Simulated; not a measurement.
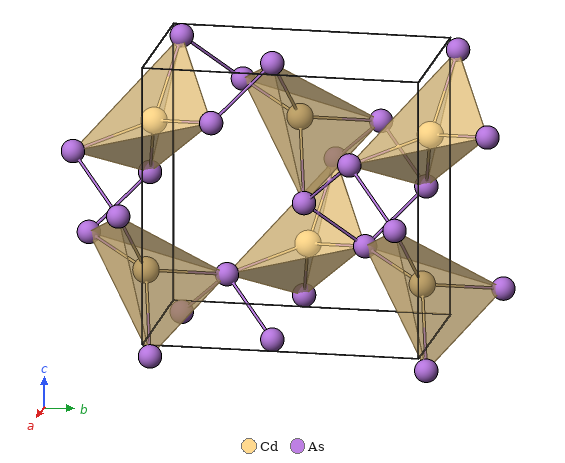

Structure drawing (polyhedral), viewed slightly off an axis. The lines enclose the conventional unit cell; boundary atoms appear with their images. Some neighbours outside the box are added.

CdAs₂, space group I2_12_12_1 (No. 24), a = 4.709 Å, b = 7.889 Å, c = 8.050 Å, α = 90.00°, β = 90.00°, γ = 90.00°. The initial geometry was a structure listed in the Materials Project. The cell was then strained or its atoms displaced on purpose. It was the input of a calculation with the program.

This one geometry was computed with an electronic-structure code (DFT, plane waves, PAW) at three levels of theory: PBE, HSE06 and r2SCAN. It was relaxed with r2SCAN and then strained.

Which level gives the highest pressure at this volume, and what does that say about its equilibrium volume?

Answer. Highest: PBE (2.7 GPa), which points to the largest equilibrium volume. Lowest, with the smallest volume: HSE06 (0.8 GPa) and r2SCAN (0.9 GPa). Levels within 0.5 GPa of each other can't be told apart.

How does the band gap change with the level of theory?

Answer. PBE: a gap of 0.24 eV, indirect; r2SCAN: a gap of 0.59 eV, indirect; HSE06: a gap of 0.89 eV, indirect.

Collect the results in a table.

Answer.
| level | cutoff (eV) | k-mesh of the run's cell | gap (eV) | pressure (GPa) |
| --- | --- | --- | --- | --- |
| PBE | 420 | 6×6×6 | 0.24 | 2.7 |
| HSE06 | 420 | 4×4×4 | 0.89 | 0.8 |
| r2SCAN | 500 | 6×6×6 | 0.59 | 0.9 |

Gaps are taken on the k-mesh or band path of each run.

Wall-clock times with 6 atoms in the input: PBE single point, 15 s; r2SCAN single point, 31 s; HSE06 single point, 3.7 min. They ran on 4 threads of Arm Neoverse V1. Launch command: `dft run input.yaml --threads 4 --pin off --max-ram 4608MiB --backend cpu --events-out ev --progress --plain --runs-dir out`. The times give a sense of scale, and aren't a controlled comparison. The hosts were shared, so the times are rough. The program was a development build.
